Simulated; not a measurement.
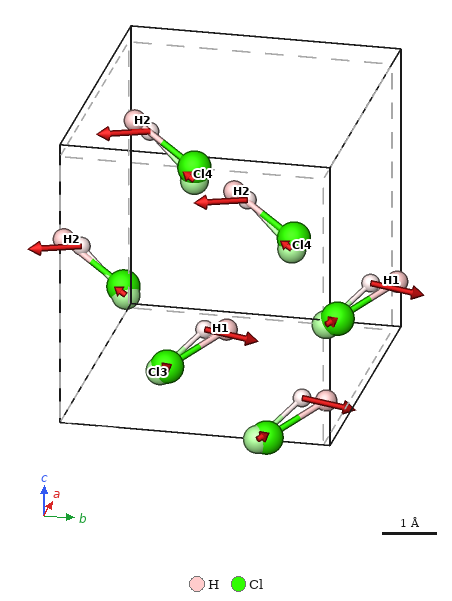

A symmetric starting cell of HCl, drawn pale, and a changed version of it, drawn solid. The red arrows show how the atoms are displaced (without the part that the change of the cell carries along), magnified 3 times. Besides, the cell is strained by +4.5 % along c, +3.5 % along a, +2.5 % along b (volume +10.9 %). The picture is a ball-and-stick view of the conventional cell (2 times the calculation's cell), seen from a free direction. Lengths and directions refer to the drawn axes.

Level of theory: DFT PBE, scalar-relativistic, plane waves, PAW. Settings: plane-wave cutoff 420 eV; k-point mesh 6 × 6 × 4; occupations gaussian; smearing width 0.02 eV; no spin polarisation.

How are the atoms displaced, and what does the calculation give?

Atoms are displaced by up to 0.35 Å (root mean square over those that move 0.26 Å) relative to the cell: Cl4 0.09 Å along [0 −3 2], H1 0.35 Å roughly along +b. No relaxation follows. The starting cell wasn't computed here and needn't be at equilibrium, so the pressure needn't be due to the change alone. Among the bonded contacts that change: Cl–H 1.250 → 1.426 Å. The space group stays Cmc2_1 (No. 36). The pressure is −4.0 GPa (not all of it need come from the change, since the unchanged cell can be under pressure at this level too). The principal stresses (compression positive) are 0.5 GPa along a, −5.0 GPa along c, −7.5 GPa along b. The largest forces, 2.2 eV/Å, act on Cl3 and Cl4; on Cl3 it points along [0 2 1]. The forces point partly back along the displacements (cosine −0.31).

Timing: the PBE single point behind this (4 atoms in its input) needed 7 s of wall time on one thread (processor not recorded). Command: `dft run input.yaml --threads 1 --pin off --max-ram 1331MiB --backend cpu --events-out ev --progress --plain --runs-dir out`. The program was a development build.
